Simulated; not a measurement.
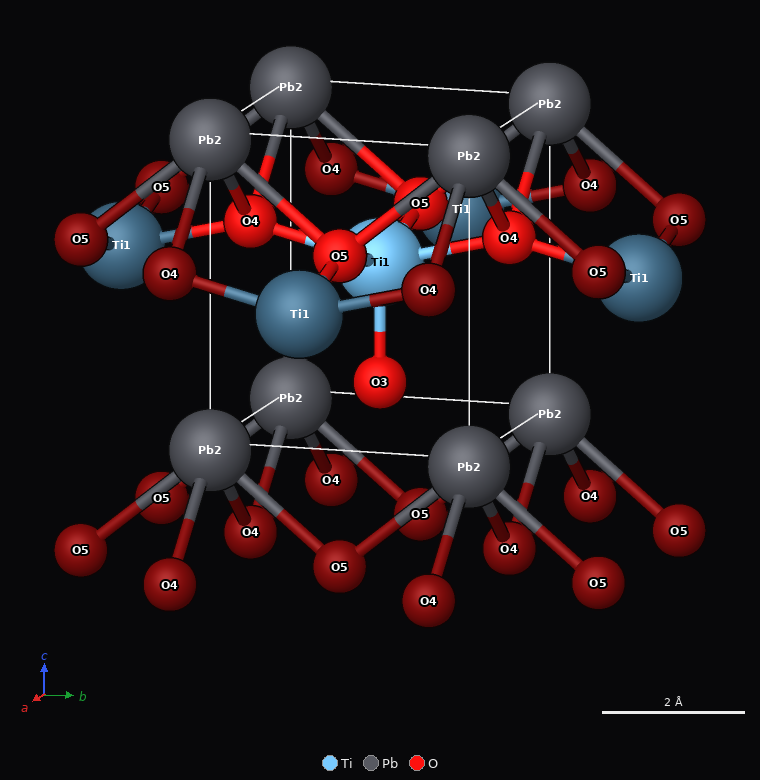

Fig. 1: The input geometry (ball-and-stick view of the cell of the calculation, seen slightly off an axis; neighbours outside the cell are drawn fainter; atoms are numbered from 1 in the order of the input). Near neighbours in the crystal (not all of them lie inside the picture): Ti has 5 O at 1.74 to 1.98 Å; Pb has 4 O at 2.48 Å; O has 1 Ti at 1.74 Å; O has 2 Pb at 2.48 Å and 2 Ti at 1.98 Å.

**Run report: TiPbO3, single-point calculation**

- system: TiPbO3 (5 atoms in the cell)
- method: DFT r2SCAN, scalar-relativistic, plane waves, PAW, no spin polarisation

The structure derives from an entry of the Crystallography Open Database. Figures and captions count atoms from 1; the log counts them from 0 in places.

Input:
```yaml
crystal:
  lattice:
    - [3.8404084815, 0.0, 0.0]
    - [0.0, 3.8404084815, 0.0]
    - [0.0, 0.0, 4.4957767847]
  atoms:
    - { symbol: Ti, position: [0.5, 0.5, 0.5220509558] }
    - { symbol: Pb, position: [0.0, 0.0, -0.0268548751] }
    - { symbol: O, position: [0.5, 0.5, 0.1348126319] }
    - { symbol: O, position: [0.5, 0.0, 0.6255956437] }
    - { symbol: O, position: [0.0, 0.5, 0.6255956437] }
basis:
  ecutwfc: 500
  ecutrho_ratio: 4
kpoints:
  mp_grid: { grid: [6, 6, 6] }
hamiltonian:
  xc: r2scan
scf:
  occupations: { method: gaussian, width: 0.05 }
output:
  forces: true
  stress: true
  eigenvalues: true
```

Machine: 4 threads of Arm Neoverse N1, 90 GiB of memory available, shared host.

Launch command:
```bash
dft run input.yaml --threads 4 --pin off --max-ram 10240MiB --backend cpu --events-out ev --progress --plain --runs-dir out
```

What the program printed:
```
Engine: dft, aarch64-unknown-linux-gnu
Pseudopotentials: kind: paw
Pseudopotential: Ti, paw, valence charge 12, recommended cutoff 500 eV (meta_gga), Ti.paw
Pseudopotential: Pb, paw, valence charge 14, recommended cutoff 500 eV (meta_gga), Pb.paw
Pseudopotential: O, paw, valence charge 6, recommended cutoff 500 eV (meta_gga), O.paw
Functional definition: r2SCAN
  parameter k0 = 0.174
  parameter k1 = 0.065
  parameter a1 = 4.9479
  exchange = r2scan_x(k0 = k0, k1 = k1, a1 = a1)
  correlation = r2scan_c
Crystal: 5 atoms, lattice volume = 66.307 Å³
Basis set: ecut = 500 eV, 1685 PW (Γ), exchange–correlation on 120×120×144 points (64 copies of the dense FFT grid, shifted against one another)
Bands: 27, of which v1, the nominal top of the filled ones, is band 22 counted from 1 (21 counted from 0)
Symmetry: 8 space group operations
Space group: P4mm (ITA 99), of the structure as read, at distance tolerance 4.0e-5 Å
k-points: 40 of 216 (time reversal used)
Non-local potential: Ti, projectors of the file, l = 0: 3, l = 1: 2, l = 2: 3, l = 3: 1
Non-local potential: Pb, projectors of the file, l = 0: 2, l = 1: 2, l = 2: 2, l = 3: 2
Non-local potential: O, projectors of the file, l = 0: 2, l = 1: 2, l = 2: 1
PAW form: soft (Blöchl's): semilocal exchange-correlation on the pseudo side does not see the compensation charge
PAW frozen core: Ti, regenerated for the run's functional (the file was generated under x = pbe(κ = 0.804, μ = 0.2195149727645171), c = pbe(β = 0.06672455060314922))
PAW frozen core: Pb, regenerated for the run's functional (the file was generated under x = pbe(κ = 0.804, μ = 0.2195149727645171), c = pbe(β = 0.06672455060314922))
PAW frozen core: O, regenerated for the run's functional (the file was generated under x = pbe(κ = 0.804, μ = 0.2195149727645171), c = pbe(β = 0.06672455060314922))
PAW one-centre angular grid: Ti, 590 points (default); XC on 160 Gauss nodes
PAW one-centre angular grid: Pb, 590 points (default); XC on 160 Gauss nodes
PAW one-centre angular grid: O, 302 points (default); XC on 160 Gauss nodes
Initial density: superposition of atomic densities (neutral atoms: chi_scale 0, normalization atom), corrected by the library's trained network
Initial wavefunctions: pseudopotential atomic-orbital guess
Functional: x = r2scan, c = r2scan; τ floored in thin density (d = 2e-4 eV/Å³)
SCF iter   1: F=—  HF=-16135.876967 eV  |F-HF|=—  |Δ(HF+E_count)|=         —  Δρ=1.98e-2  dr2=3.23e-1  dr2_τ=2.33e-1  ethr=1.77e-3  ⟨swp⟩=6.1  Hψ=5140  notcnv=0
preconditioner: auto → Resta (q_TF=auto, 2.548 Å⁻¹)  ε∞=4.9  [insulator: Δε(μ)=2.637 eV  Ē_g=13.846 eV  σ=0.050 eV  W_gap=1.00  n_scr=18 (ndim 8)  ℏωp=27.4 eV  f_vac=0.005  D(μ)=0.00/eV (n_scr^D=0)  ε∞_Penn≈4.9]
SCF iter   2: F=—  HF=-16135.916566 eV  |F-HF|=—  |Δ(HF+E_count)|=   3.96e-2  Δρ=1.02e-2  dr2=4.29e-2  dr2_τ=1.66e-2  ethr=7.34e-4  ⟨swp⟩=2.5  Hψ=2388  notcnv=0  defer=40
SCF iter   3: F=—  HF=-16135.911268 eV  |F-HF|=—  |Δ(HF+E_count)|=   5.30e-3  Δρ=3.42e-3  dr2=4.91e-3  dr2_τ=4.36e-4  ethr=9.76e-5  ⟨swp⟩=2.2  Hψ=1812  notcnv=0
automatic band count: iteration 3 solves 26 bands in place of 27: the levels show a gap, and the empty bands left out lie too high to hold charge; the band table lists the bands solved (type scf.n_extra_bands for more)
SCF iter   4: F=—  HF=-16135.911191 eV  |F-HF|=—  |Δ(HF+E_count)|=   7.68e-5  Δρ=1.39e-3  dr2=8.14e-4  dr2_τ=1.65e-4  ethr=1.12e-5  ⟨swp⟩=2.3  Hψ=1621  notcnv=0
SCF iter   5: F=—  HF=-16135.911214 eV  |F-HF|=—  |Δ(HF+E_count)|=   2.35e-5  Δρ=4.02e-4  dr2=7.34e-5  dr2_τ=1.62e-5  ethr=1.85e-6  ⟨swp⟩=2.0  Hψ=1616  notcnv=0
SCF iter   6: F=—  HF=-16135.911222 eV  |F-HF|=—  |Δ(HF+E_count)|=   7.43e-6  Δρ=1.15e-4  dr2=8.93e-6  dr2_τ=9.38e-7  ethr=1.67e-7  ⟨swp⟩=2.0  Hψ=1465  notcnv=0
SCF iter   7: F=—  HF=-16135.911223 eV  |F-HF|=—  |Δ(HF+E_count)|=   1.44e-6  Δρ=2.85e-5  dr2=6.57e-7  dr2_τ=3.42e-8  ethr=2.03e-8  ⟨swp⟩=2.0  Hψ=1444  notcnv=0
SCF iter   8: F=-16135.911223 eV  HF=-16135.911224 eV  |F-HF|=4.86e-8  |Δ(HF+E_count)|=   1.74e-7  Δρ=1.01e-5  dr2=9.00e-8  dr2_τ=3.45e-9  ethr=2.27e-10  ⟨swp⟩=6.7  Hψ=4751  notcnv=0
SCF 1 converged in 8 iterations: F = -16135.911223 eV  dr2 = 9.00e-8
  greatest PAW one-centre occupation: 1.000 electrons in one spin orbital (limit 2), on the Ti atom at site 0 (counted from 0), in its partial waves of l = 1
```

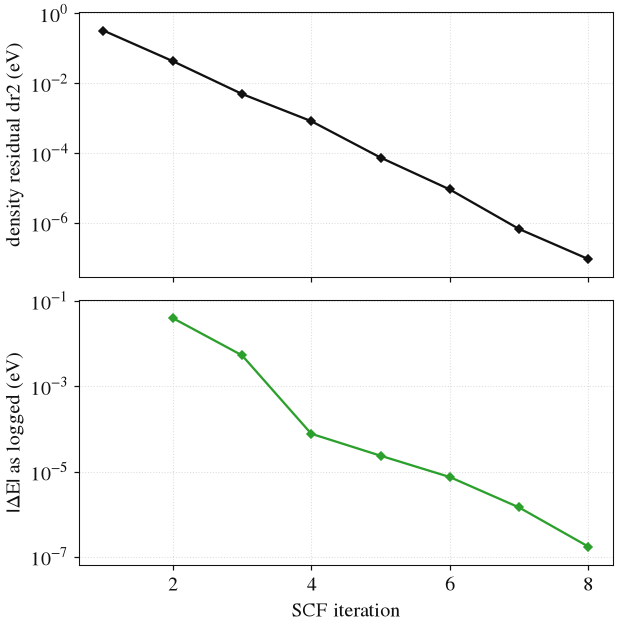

Fig. 2: Convergence of the self-consistent field: density residual dr2 and size of the energy change against the SCF iteration. The residual falls at every step.

```
SCF converged after 8 iterations
Free energy (F): -16135.911223 eV
Harris-Foulkes:  -16135.911224 eV  (|F-HF|=4.86e-8)
Internal energy: -16135.911223 eV  (E = F + TS)
E sigma→0 (E₀):  -16135.911223 eV
Fermi energy:    10.561857 eV
--- Per-component energies (eV) ---
  E_band       = -243.936637
  E_kinetic    = 1088.911275
  E_local      = -2857.638046  (includes V_loc(G=0)·N_el)
  E_nonlocal   = 495.858733
  E_hartree    = 1106.094536
  E_xc         = -524.617774
  E_vxc        = -599.037853  (∫ρ·V_xc dr)
  E_paw        = -11964.536521  (= ΣΔE_a)
  E_vpaw       = -624.396296  (= ΣTr[D̂ρ^β])
  E_aug_tail   = 0.003201  (compensation charges beyond the density's cutoff)
  E_vtau       = 40.173962  (kinetic-family band-sum trace: ∫τ·v_τ [+ j·A + Jᵃ·Aᵃ] dr)
  E_ewald      = -3480.602848
  E_core_change = 0.616223  (= ΣΔE_core)
  E_smearing   = -0.000000  (= −TS)
  E_closure    = -0.000000  (closes the sum)
  Σ components = -16135.911223   (vs F -16135.911223, Δ=0.00e0)
--- Forces (eV/Å), atoms counted from 1 ---
  atom   1  Ti    -0.00000000     0.00000000    -0.00156099
  atom   2  Pb    -0.00000000     0.00000000     0.00613522
  atom   3  O     -0.00000000     0.00000000     0.00860940
  atom   4  O     -0.00000000     0.00000000    -0.00649368
  atom   5  O      0.00000000     0.00000000    -0.00649368
  max |Σ_I F_I| component: 1.96e-4 eV/Å
--- Stress (GPa, compression-positive) ---
        0.002933       0.000000       0.000000
        0.000000       0.002933       0.000000
        0.000000       0.000000      -0.039569
  P = ⅓ Tr σ = -0.0112 GPa (-0.112 kbar)
--- Band table (eV; the first three rows and the last of 40) ---
  k-point 0: bands = ["-49.5863", "-24.9739", "-24.7447", "-24.7447", "-9.7463", "-8.7438", "-8.4074", "-6.6149", "-6.6149", "-6.5753", "-6.5654", "-6.4549", "2.9245", "5.3737", "5.3737", "6.2160", "6.6620", "6.6620", "6.9278", "7.1658", "8.0133", "8.0133", "11.6404", "13.3278", "13.3278", "14.1833"]
  k-point 1: bands = ["-49.5862", "-24.9770", "-24.7446", "-24.7446", "-9.6983", "-8.7359", "-8.4109", "-6.6173", "-6.6173", "-6.5751", "-6.5649", "-6.4658", "2.6206", "5.3230", "5.3230", "6.4839", "6.7254", "6.7254", "6.9490", "7.1494", "8.0195", "8.0195", "11.6393", "13.4080", "13.4080", "14.1901"]
  k-point 2: bands = ["-49.5862", "-24.9831", "-24.7444", "-24.7444", "-9.5971", "-8.7201", "-8.4225", "-6.6219", "-6.6219", "-6.5747", "-6.5636", "-6.4878", "2.1508", "5.2300", "5.2300", "6.1718", "6.8515", "6.8515", "7.1171", "7.8636", "8.0244", "8.0244", "11.6371", "13.3431", "13.5776", "13.5776"]
  k-point 39: bands = ["-49.5825", "-24.9764", "-24.8215", "-24.8215", "-8.7167", "-8.7167", "-8.4106", "-6.5611", "-6.5399", "-6.4363", "-6.2865", "-6.2865", "2.1942", "4.4276", "4.4943", "4.4943", "5.2253", "5.6831", "5.7442", "8.2401", "8.2401", "8.8605", "12.8965", "12.8965", "13.4988", "15.3307"]
```

Results in brief:

| quantity | value |
| --- | --- |
| outcome | converged |
| space group (tolerance 0.01 Å) | P4mm (99) |
| electrons treated | 44 |
| free energy | −16135.9112 eV |
| Fermi energy | 10.562 eV |
| gap on the k-point mesh | 2.15 eV |
| pressure | −0.01 GPa |
| largest force (length of the vector) | 0.009 eV/Å |
| wall time | 8.3 s (CPU time 31 s) |
| peak memory | 0.49 GiB |

Remarks:

Spin–orbit coupling is left out, which matters for Pb.
